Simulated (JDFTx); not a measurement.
**Ho: 7 runs along one coordinate**

System: Ho (Fm-3m, 1 atom in the cell).
Method: Kohn-Sham DFT of a periodic cell, PBE, PseudoDojo-SR-PBE-0.4-3plus, no spin polarisation (JDFTx 1.7.0 (patched build)).

The 7 runs differ only in the geometry, by an even scaling of the cell at fixed fractional positions. The structure derives from a Materials Project entry.

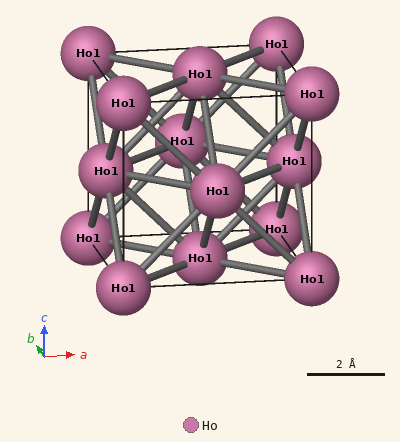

Figure 1. The structure of run 4 (ball-and-stick view of the cell 4 times as large as that of the calculation, set on its symmetry axes, seen slightly off an axis; atoms are numbered from 1 in the order of the input).

**Input of run 4**
```
lattice \
    0.0000000000     4.7134405901     4.7134405901 \
    4.7134405901     0.0000000000     4.7134405901 \
    4.7134405901     4.7134405901     0.0000000000
coords-type Lattice
ion Ho     0.0000000000     0.0000000000     0.0000000000 1

ion-species pseudo/Ho.upf
elec-cutoff 25
elec-ex-corr gga-PBE
kpoint-folding 9 9 9
elec-smearing Fermi 0.0018374661
elec-n-bands 11
electronic-SCF nIterations 100 energyDiffThreshold 1e-09
electronic-minimize nIterations 30 energyDiffThreshold 1e-7
forces-output-coords Cartesian

dump-name run.$VAR
dump End Ecomponents EigStats BandEigs Kpoints Forces Stress
```

Command:
```bash
jdftx -c 1 -i Ho.in -o Ho.out
```

Run 3 differs from it as follows:
```diff
-    0.0000000000     4.7134405901     4.7134405901 \
-    4.7134405901     0.0000000000     4.7134405901 \
-    4.7134405901     4.7134405901     0.0000000000
+    0.0000000000     4.6818058075     4.6818058075 \
+    4.6818058075     0.0000000000     4.6818058075 \
+    4.6818058075     4.6818058075     0.0000000000
```

**Results, with one run withheld**

| run | volume per atom (Å³) | free energy per atom, from the lowest run given (meV) | pressure (GPa) |
| --- | --- | --- | --- |
| 1 | 29.173 | 8.75 | 2.18 |
| 2 | 29.793 | 2.24 | 1.17 |
| 3 | 30.414 | ? | ? |
| 4 | 31.035 | 0.00 | −0.57 |
| 5 | 31.655 | 3.65 | −1.33 |
| 6 | 32.276 | 10.11 | −2.02 |
| 7 | 32.897 | 19.14 | −2.65 |

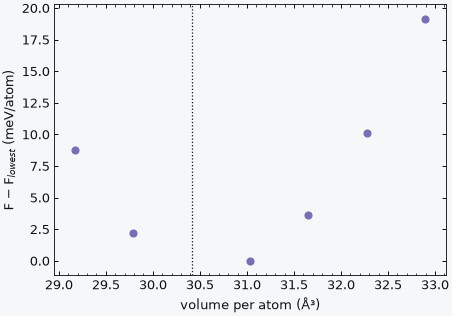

Figure 2. Free energy per atom of the runs given; the dotted line marks run 3.

What should run 3 give?

A cubic polynomial in V^(−2/3) (the Birch–Murnaghan form), fitted to the 6 runs given, misses them by under 0.01 meV per atom. With x = V^(−2/3) − 0.10114 Å⁻², it reads F = 0.20284 − 1805.2 x + 8.6483e+05 x² − 1.8178e+06 x³ (meV per atom). At run 3 it gives −0.57 meV per atom, and the run itself gives −0.57. The slope of the fit gives a pressure −dF/dV of 0.28 GPa there, and the run prints 0.26 GPa. The fit has its minimum at 30.613 Å³ per atom, where V d²F/dV² gives 41.7 GPa: the bulk modulus at this level, since symmetry fixes the shape and the positions.

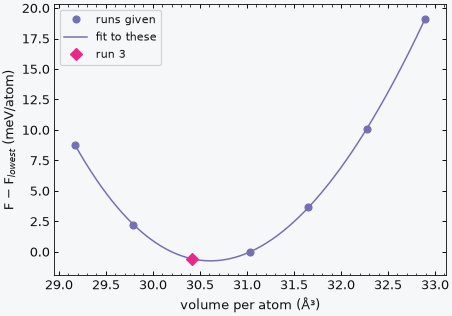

Figure 3. The fit and the withheld run.

**Some lines of the output (run 3)**
```
[...]
unit cell volume = 205.244
     Etot =      -39.5005111160762397
        F =      -39.5009993666900456
	HOMO-LUMO gap: +0.000796
	Optical gap  : +0.034303 at state 34 ( [ +0.222222 +0.444444 -0.333333 ] spin 0 )
```

Notes: Points of doubt noted for this run: f electrons in core.

Cost: 7 timed runs behind this (PBE equation of state) needed 9.9 to 13 s of wall time each (median 10 s), on one thread of Arm Neoverse V2. The hosts were shared with other jobs.
